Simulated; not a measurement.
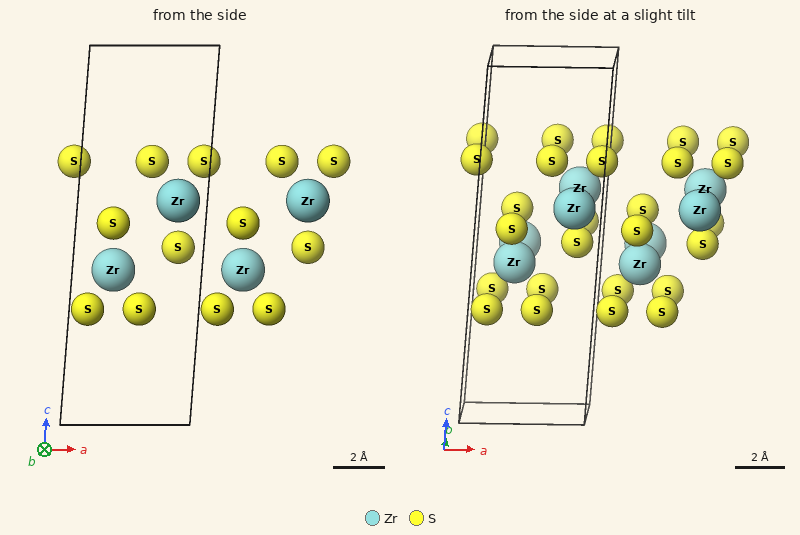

A spheres-only picture of a periodic slab, seen from the side and from the side at a slight tilt. The surface normal points up in side views; the box is the simulation cell. 2×2 cells are drawn in the plane, with atoms at the edges repeated.

The cell holds 2 Zr, 6 S.

> Which elements lie outermost on each side?

The top face ends in S, the bottom face in S. The two faces are alike.

> How far does the slab extend along the normal?

About 6 Å from the lowest to the highest atom, with about 9 Å of vacuum to the next image.

> Go down through the slab and list the planes.

Six planes: S / Zr / S / S / Zr / S.

It goes back to a structure listed in the Materials Project. The crystal was then opened or pressed together across a cut. The program was used for an electronic-structure calculation on it.

Time and hardware: the r2SCAN single point behind this (8 atoms in its input) took 51 s of wall time on 2 threads of Intel Xeon at 2.5 GHz (Skylake/Cascade Lake), with a peak memory of 1.2 GiB. The host was shared with other jobs. The program was a development build.
